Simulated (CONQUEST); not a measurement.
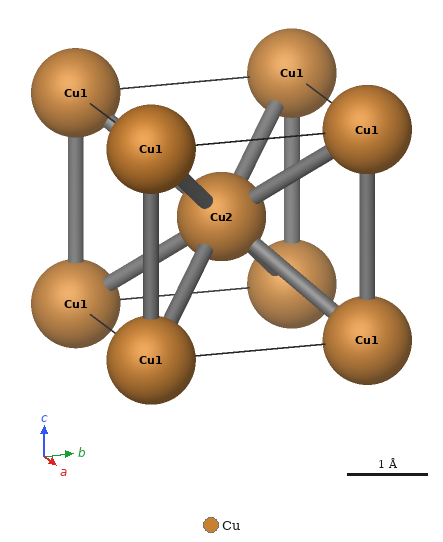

**Figure 1.** The input geometry (ball-and-stick view of the cell of the calculation, set on other vectors, seen slightly off an axis; atoms are numbered from 1 in the order of the input).

## Run report: Cu, density-of-states run

System: Cu (I4/mmm, 2 atoms in the cell).
Method: Kohn-Sham DFT of a periodic cell, revPBE, PseudoDojo NC PBE, no spin polarisation (CONQUEST 1.3).

The structure derives from a Materials Project entry.

## What the program printed
```
Simulation cell dimensions:     5.2008 a0 x     5.4530 a0 x     5.4530 a0

      Atomic coordinates (a0)
         Atom         X         Y         Z  Species
            1    0.0000    0.0000    0.0000        1
            2    2.6004    2.7265    2.7265        1

         Monkhorst-Pack mesh:  10 x   9 x   9 gamma-centred
        This calculation includes non-local pseudopotentials,
         with a maximum core radius of      7.11619042

    Job title: Cu
    Job to be run: static calculation

    Ground state search:
      Support functions represented with PAO basis
      1:1 PAO to SF mapping
      Non-spin-polarised electrons
      Solving for the K matrix using diagonalisation
      Using Fermi-Dirac smearing

    Integration grid size:     24 x   32 x   32

    Integration grid spacing:  0.217 a0 x 0.170 a0 x 0.170 a0

    Number of species:  1
    --------------------------------------------------------
    |   #  mass (au)  Charge (e)  SF Rad (a0)  NSF  Label  |
    --------------------------------------------------------
    |   1     63.550      19.000        7.368   10  Cu     |
    --------------------------------------------------------
          SCF tolerance:                 0.00000100
          SCF iterations:               100

    The functional used will be GGA revPBE98

           radial cut-off to be used is taken to be max PAO cut-off radius for this species:    7.116190

           greatest ang. mom. for making density from PAOs:  2
    Minimum blocs/proc is      384. Maximum blocs/proc is      384
    set_atom_dens: In set_atomic_density, electrons :      38.000000000000
 matrix_size & matrix_size_padH =           20          20

    Screened ion int: energy:    -327.545659497691 Ha

    new_SC_potl: Starting.  Tolerance:  0.10000E-05

    PulayMixSC: Starting Pulay mixing, A_up =  0.500 A_dn =  0.500
    PulayMixSC: Spin non-polarised calculation.
          Harris-Foulkes Energy            :      -379.167412642482816 Ha
          GroundState Energy (E-(1/2)TS)   :      -379.167414164283912 Ha
          Free Energy (E-TS)               :      -379.167415686084951 Ha
          DFT Total Energy                 :      -379.165493753331475 Ha
          Total number of electrons        :        38.000000000000277
    PulayMixSC: Pulay iteration     1 residual:              0.91639E-03
          Harris-Foulkes Energy            :      -379.166117064585137 Ha
          GroundState Energy (E-(1/2)TS)   :      -379.166119388492291 Ha
          Free Energy (E-TS)               :      -379.166121712399445 Ha
          DFT Total Energy                 :      -379.165879124583114 Ha
          Total number of electrons        :        38.000000101044186
    PulayMixSC: Pulay iteration     2 residual:              0.35898E-03
          Harris-Foulkes Energy            :      -379.165932023468315 Ha
          GroundState Energy (E-(1/2)TS)   :      -379.165934494813143 Ha
          Free Energy (E-TS)               :      -379.165936966157972 Ha
          DFT Total Energy                 :      -379.165929828317246 Ha
          Total number of electrons        :        38.000000010671656
    PulayMixSC: Pulay iteration     3 residual:              0.42932E-04
          Harris-Foulkes Energy            :      -379.165929884991840 Ha
          GroundState Energy (E-(1/2)TS)   :      -379.165932422977676 Ha
          Free Energy (E-TS)               :      -379.165934960963511 Ha
          DFT Total Energy                 :      -379.165929881376314 Ha
          Total number of electrons        :        37.999999707095100
    PulayMixSC: Pulay iteration     4 residual:              0.16880E-05
          Harris-Foulkes Energy            :      -379.165929862468488 Ha
          GroundState Energy (E-(1/2)TS)   :      -379.165932398044845 Ha
          Free Energy (E-TS)               :      -379.165934933621259 Ha
          DFT Total Energy                 :      -379.165929862073881 Ha
          Total number of electrons        :        37.999999049607752
    PulayMixSC: Pulay iteration     5 residual:              0.53193E-06
    PulayMixSC: Reached SCF tolerance of  0.53193E-06 after      5 iterations
      | Number of electrons      =        37.999999
      |* band energy as 2Tr[K.H] =       -53.978210534797100 Ha
      |  screened ion-ion energy =      -327.545659497690906 Ha
      |  Ha correction           =         0.736616033766360 Ha
      |  XC correction           =         1.621323855822473 Ha
      | GS Energy as E-(1/2)TS   =      -379.165932398044845 Ha
      | Free Energy as E-TS      =      -379.165934933621259 Ha
      |* Harris-Foulkes energy   =      -379.165929862468488 Ha
      |* DFT total energy        =      -379.165929862073881 Ha
      |  estimated accuracy      =        -0.000000000394607 Ha
    get_E_and_F: Change in energy during last step of electronic optimisation:  0.22523E-07

    BIBLIOGRAPHY: Please consider citing the following references in the conquest.bib file

    CONQUEST:         Bowler2002pt, Miyazaki2004, Nakata2020
    Basis:            Bowler2019
    DM:               Bowler:2006xr
    Pseudopotentials: Hamann2013, Bowler2019
    XC functional:    Zhang1998

    Warnings written to file Conquest_warnings; please check
```

## File coords.dat
```
    5.2008341314     0.0000000000     0.0000000000
    0.0000000000     5.4529684585     0.0000000000
    0.0000000000     0.0000000000     5.4529684585
2
  0.0000000000   0.0000000000   0.0000000000 1 T T T
  2.6004170657   2.7264842292   2.7264842292 1 T T T
```

## File PostProcessCQ.log
```
CONQUEST charge density conversion and STM image simulation

D. R. Bowler (UCL) and A. Nakata (NIMS)

  Creating projected density of states (pDOS); also generating DOS

  Calculating density of states (DOS)
    Reading k-points from eigenvalues file, not setting from input file
    Fermi level:     -0.07391 Ha   (=    -2.011 eV)
  Reading bands between   -0.100E+13Ha and    0.100E+13Ha
  Bands     1 to    20 were written out by CONQUEST
  DOS lower limit set by user:     -0.52390 Ha
  DOS upper limit set by user:      0.27610 Ha
  Sigma set by user:     0.005000 Ha
  Dividing DOS into   401 bins of width     0.002100 Ha
 iDOS_low is    7.9999999920004390
  DOS between      -0.544 Ha and Ef integrates to       22.000 electrons
  DOS between      -0.544 Ha and       0.296 Ha integrates to       23.959 electrons

  Calculating projected density of states (DOS)
    Resolving in l
    Producing pDOS for all atoms in cell
  Opening block file: hilbert_make_blk.dat
  Original run on        1 processors
  Results of integrating pDOS between      -0.544 and       0.296 Ha (electrons per atom).
       Atom       Total        l=0        l=1        l=2
          1      11.000      1.166      0.003      9.830
          2      11.000      1.166      0.003      9.830
  Integrated pDOS:      22.000 electrons
```

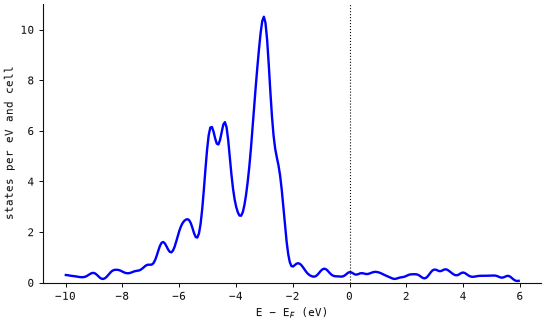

**Figure 2.** Density of states from the levels on the mesh of the run, whose fine structure reflects that mesh, with energies from the Fermi level of the run. At the top of the window the curve may fall because the computed bands end.

This output came from the following input.

## Input file
```
IO.Title Cu
IO.Coordinates coords.dat
IO.FractionalAtomicCoords F
IO.Iprint 2
IO.Iprint_init 1
General.NumberOfSpecies 1
General.PseudopotentialType hamann
General.FunctionalType 102
General.DifferentFunctional T
AtomMove.TypeOfRun static
AtomMove.FullStress T
Grid.GridCutoff 100
DM.SolutionMethod diagon
Diag.MPMesh T
Diag.GammaCentred T
Diag.MPMeshX 10
Diag.MPMeshY 9
Diag.MPMeshZ 9
Diag.kT 0.00011025
minE.SCTolerance 1e-6
SC.MaxIters 100
IO.AtomChargeOutput T
General.PartitionMethod Hilbert
IO.writeDOS T
IO.write_proj_DOS T
%block ChemicalSpeciesLabel
1 63.550 Cu
%endblock
```

Launch command:
```bash
Conquest, then PostProcessCQ with the Process lines added to Conquest_input
```

## Results in brief

- outcome: converged
- space group (tolerance 0.01 Å): I4/mmm (139)
- electrons treated: 38
- free energy: −10317.6307 eV
- Fermi energy of the self-consistent step: −2.011 eV
- gap on the k-point mesh: none (metallic)
- hardware: 1 thread of AMD EPYC (Zen 5), 64 GiB of memory available, shared host
- wall time: 18 s
- peak memory: 0.19 GiB

## Notes

Settings noted for this run: General.PartitionMethod set to Hilbert. Further notes kept with the run: read_and_write: Functional in input file differs to pseudopotential but proceeding: 102 101. Points of doubt noted for this run: potential of other functional; small atomic basis.
